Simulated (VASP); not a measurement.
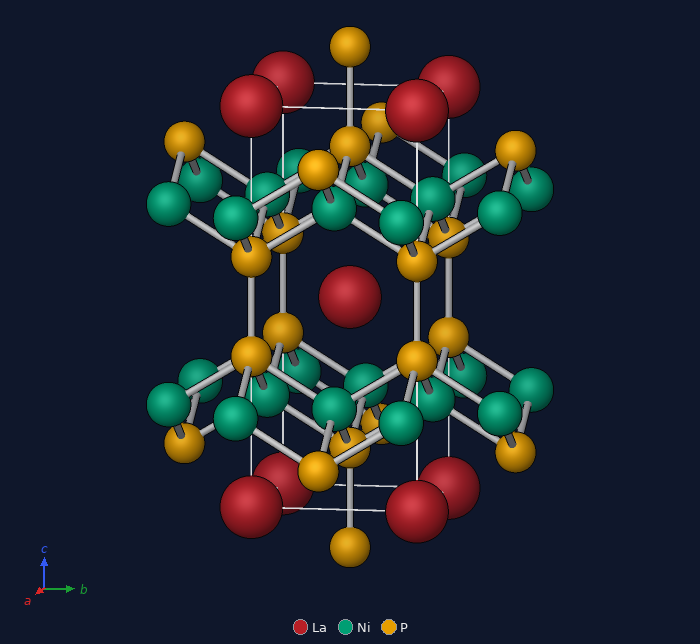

The compound is LaNi₂P₂ (space group I4/mmm, No. 139), taken as an entry of the Crystallography Open Database, as set up for an electronic-structure calculation.

Bonds are taken as Ni–P below 2.6 Å and P–P below 2.7 Å; La is left out of the net, as the electropositive filling of the structure. Atoms with one bond or none are removed and atoms with two bonds are replaced by edges, until no such atom is left.

Q: What kind of net remains, and which atoms are its nodes?

A: A binodal (4,5)-connected, three-periodic net: Ni is a 4-connected node; P is a 5-connected node, in the ratio 1:1.

Q: Name the underlying net.

A: It is the tcs net, known from the Cr-Si framework of the ThCr2Si2 type with its Si-Si bonds.

Q: Is the net interpenetrated?

A: It is a single net, without interpenetration.

Q: Give the first eight terms of the coordination sequence (nodes one, two, three … edges away).

A: Ni: 4, 12, 26, 40, 64, 98, 120, 160; P: 5, 12, 24, 44, 65, 90, 129, 164.

The simplified net, drawn on the atoms' positions. Nodes are coloured by element. Short stubs are edges that leave the cut-out.

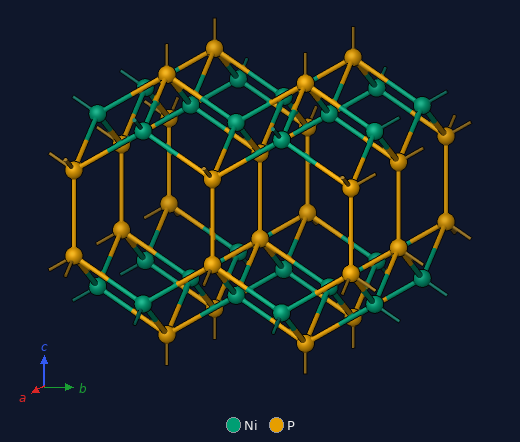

Cost: the PBE single point behind this (5 atoms in its input) needed 9.4 min (wall time) on one MPI rank of AMD EPYC 9R45 (Zen 5). Command: `mpirun -np 1 vasp_std > vasp.out`. The host was shared with other jobs, which can slow a run.
